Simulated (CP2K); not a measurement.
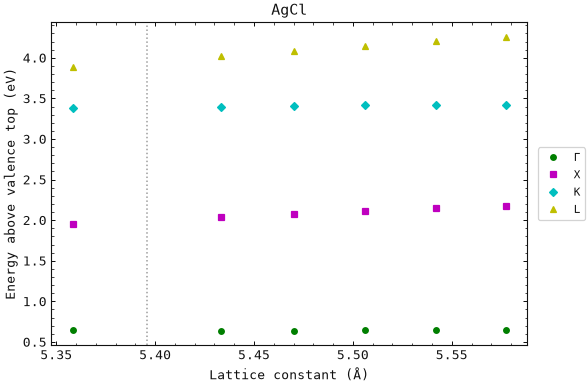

Lowest conduction level at each named k point, counted from the valence-band top at L. One run is left out (dotted line).

System: rocksalt AgCl, space group Fm-3m (No. 225), 2 atoms in the primitive cell. The cell is scaled uniformly. CP2K 2026.2; PBEsol, POTENTIAL_UZH Ag GTH-PBE-q11, Cl GTH-PBE-q7; TZVP-MOLOPT-PBE-GTH basis, no spin polarisation, no spin-orbit coupling, 8×8×8 k mesh, Fermi-Dirac smearing of 0.05 eV.

```csv
cell,Γ (eV),X (eV),K (eV),L (eV)
a = 5.358 Å,0.65,1.96,3.38,3.89
a = 5.433 Å,0.64,2.04,3.40,4.03
a = 5.470 Å,0.64,2.08,3.41,4.09
a = 5.506 Å,0.64,2.11,3.41,4.15
a = 5.542 Å,0.65,2.15,3.42,4.21
a = 5.577 Å,0.65,2.18,3.42,4.26
```

> Estimate the values at a = 5.396 Å.

Fits through the other points against the logarithm of the volume give 0.64 eV at Γ, 2.00 eV at X, 3.39 eV at K and 3.96 eV at L (straight lines). The run itself gives 0.64, 2.00, 3.39 and 3.96 eV, within 0.01 eV of the estimates.

> What are the deformation potentials dE/d ln V?

Straight lines against ln V have slopes of 0.0 eV at Γ, +1.9 eV at X, +0.4 eV at K and +3.1 eV at L.

The potentials were made for another functional. The basis of atomic orbitals isn't converged, which shifts gaps and empty levels. LDA, GGA and most meta-GGA functionals understate gaps.

Wall times with 2 atoms in the input: PBEsol band structure, 48 s on one thread of AMD EPYC 7R43 (Zen 3); PBEsol single point (6 runs), 45 to 52 s each on one thread of Arm Neoverse V2. Launch command of the longest: `OMP_NUM_THREADS=1 cp2k.psmp -i agcl_eos.inp -o agcl_eos.out`. Each time covers all that its run computed. The hosts were shared with other jobs, which can slow a run.
